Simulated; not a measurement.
# Mending a single-point calculation on Al$_{2}$Ru

System: Al$_{2}$Ru (Fddd, 6 atoms in the cell).
Method of run A: DFT, PBE, plane waves, PAW.

The structure derives from a Materials Project entry. Text and figures count atoms from 1; the logs count them from 0 in places.

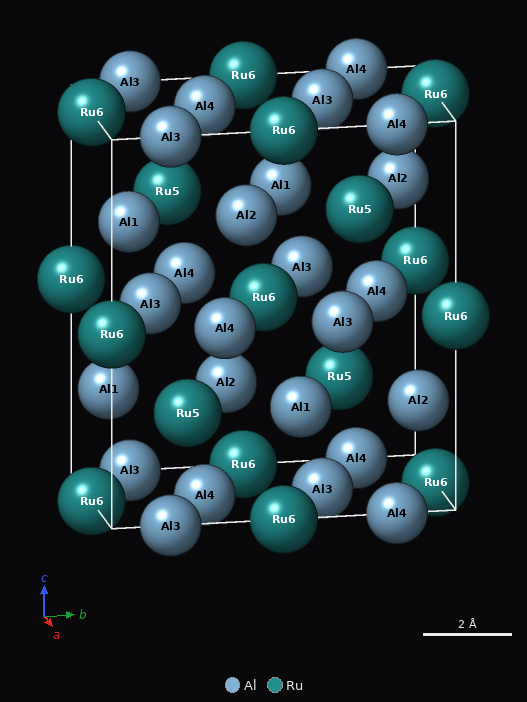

The input geometry (spheres-only view of the cell 4 times as large as that of the calculation, set on its symmetry axes, seen slightly off an axis; atoms are numbered from 1 in the order of the input).

### Input, run A
```yaml
crystal:
  lattice:
    - [0.0, 4.0263163774, 4.6385885383]
    - [2.3690654962, 0.0, 4.6385885383]
    - [2.3690654962, 4.0263163774, 0.0]
  atoms:
    - { symbol: Al, position: [0.0790116663, 0.4209883337, 0.0790116663] }
    - { symbol: Al, position: [0.4209883337, 0.0790116663, 0.4209883337] }
    - { symbol: Al, position: [0.1709883337, 0.8290116663, 0.1709883337] }
    - { symbol: Al, position: [0.8290116663, 0.1709883337, 0.8290116663] }
    - { symbol: Ru, position: [0.75, 0.75, 0.75] }
    - { symbol: Ru, position: [0.5, 0.5, 0.5] }
basis:
  ecutwfc: 420
kpoints:
  mp_grid: { grid: [10, 10, 10] }
hamiltonian:
  xc: pbe
scf:
  occupations: { method: gaussian, width: 0.03 }
  max_iter: 50
output:
  forces: true
  eigenvalues: true
  stress: true
magnetization:
  spin_polarized: "yes please"
```

Command:
```bash
dft run input.yaml --threads 2 --pin off --max-ram 5120MiB --backend cpu --events-out ev --progress --plain --runs-dir out
```

Hardware: 2 threads of Intel Xeon @ 2.70GHz, 189 GiB of memory available, shared host.

### Output (run A)
```
Error: YAML parse error: error: line 27 column 19: invalid boolean (strict mode expects true/false)
  --> <input>:27:19
   |
25 |   stress: true
26 | magnetization:
27 |   spin_polarized: "yes please"
   |                   ^ invalid boolean (strict mode expects true/false)
```

Question: Diagnose this run and give a change of the input that cures it.

Answer: This input holds a deliberate fault: a value of the wrong type (`magnetization.spin_polarized`). The program refused the input: “YAML parse error: error: line 27 column 19: invalid boolean (strict mode expects true/false) --> <input>:27:19 | 25 | stress: true 26 | magnetization: 27 | spin_polarized: "yes please" | ^ invalid boolean (strict mode expects true/false)”

A run of the same system that converges differs from this input as follows (lines with − go, lines with + come):
```diff
-  max_iter: 50
-magnetization:
-  spin_polarized: "yes please"
```

### Output, shortened to warnings, some set-up lines, iterations and results (run B)
```
Basis set: ecut = 420 eV, 1717 PW (Γ), exchange–correlation on 90×72×64 points (8 copies of the dense FFT grid, shifted against one another)
Symmetry: 8 space group operations
k-points: 171 of 1000
Initial density: superposition of atomic densities (neutral atoms: chi_scale 0, normalization atom), corrected by the library's trained network
[...]
SCF iter   1: F=—  HF=-13911.338819 eV  |F-HF|=—  |Δ(HF+E_count)|=         —  Δρ=4.10e-3  dr2=1.79e-2  ethr=1.77e-3  ⟨swp⟩=7.0  Hψ=22382  notcnv=0
SCF iter   2: F=—  HF=-13911.337257 eV  |F-HF|=—  |Δ(HF+E_count)|=   1.56e-3  Δρ=1.52e-3  dr2=1.24e-3  ethr=4.07e-5  ⟨swp⟩=2.4  Hψ=8103  notcnv=0  defer=116
SCF iter   3: F=—  HF=-13911.337493 eV  |F-HF|=—  |Δ(HF+E_count)|=   2.36e-4  Δρ=3.90e-4  dr2=5.21e-5  ethr=2.83e-6  ⟨swp⟩=2.1  Hψ=7532  notcnv=0  defer=40
SCF iter   4: F=—  HF=-13911.337509 eV  |F-HF|=—  |Δ(HF+E_count)|=   1.56e-5  Δρ=3.08e-5  dr2=3.57e-7  ethr=1.19e-7  ⟨swp⟩=2.3  Hψ=8162  notcnv=0  defer=40
SCF iter   5: F=-13911.337509 eV  HF=-13911.337509 eV  |F-HF|=1.41e-9  |Δ(HF+E_count)|=   2.41e-7  Δρ=5.91e-6  dr2=1.10e-8  ethr=8.12e-10  ⟨swp⟩=2.7  Hψ=8083  notcnv=0  …
SCF iter   6: F=-13911.337509 eV  HF=-13911.337509 eV  |F-HF|=4.29e-10  |Δ(HF+E_count)|=   3.23e-9  Δρ=8.91e-7  dr2=6.14e-10  ethr=2.51e-11  ⟨swp⟩=3.6  Hψ=15190  notcnv=0
SCF 1 converged in 6 iterations: F = -13911.337509 eV  dr2 = 6.14e-10
SCF converged after 6 iterations
Free energy (F): -13911.337509 eV
Harris-Foulkes:  -13911.337509 eV  (|F-HF|=4.29e-10)
Internal energy: -13911.337388 eV  (E = F + TS)
E sigma→0 (E₀):  -13911.337449 eV
Entropy (-TS):   -0.000120 eV (-0.020 meV/atom)
Fermi energy:    13.034239 eV
--- Per-component energies (eV) ---
  E_band       = -330.673598
  E_kinetic    = 1124.530270
  E_local      = -4317.521636  (includes V_loc(G=0)·N_el)
  E_nonlocal   = 727.639751
  E_hartree    = 1595.450371
  E_xc         = -541.839099
  E_vxc        = -596.597537  (∫ρ·V_xc dr)
  E_paw        = -8792.158120  (= ΣΔE_a)
  E_vpaw       = -459.625929  (= ΣTr[D̂ρ^β])
  E_aug_tail   = -0.000371  (compensation charges beyond the density's cutoff)
  E_ewald      = -3707.438555
  E_smearing   = -0.000120  (= −TS)
  E_closure    = -0.000000  (closes the sum)
  Σ components = -13911.337509   (vs F -13911.337509, Δ=0.00e0)
--- Forces (eV/Å), atoms counted from 1 ---
  atom   1  Al     0.00000000     0.07602520    -0.00000000
  atom   2  Al    -0.00000000    -0.07602520    -0.00000000
  atom   3  Al    -0.00000000    -0.07602520     0.00000000
  atom   4  Al     0.00000000     0.07602520     0.00000000
  atom   5  Ru     0.00000000     0.00000000     0.00000000
  atom   6  Ru    -0.00000000     0.00000000    -0.00000000
  max |Σ_I F_I| component: 1.39e-17 eV/Å
--- Stress (GPa, compression-positive) ---
       -3.999632      -0.000000      -0.000000
       -0.000000      -3.711761       0.000000
       -0.000000       0.000000     -14.822996
  P = ⅓ Tr σ = -7.5115 GPa (-75.115 kbar)
```

### The two runs side by side

```csv
quantity,run A,run B
outcome,refused,converged
free energy per atom (eV),–,−2318.5563
gap on the mesh (eV),–,0.00
pressure (GPa),–,−7.51
volume per atom (Å³),–,14.75
largest force (eV/Å),–,0.076
SCF iterations,–,6
irreducible k-points,–,171
plane waves at Γ,–,1717
```
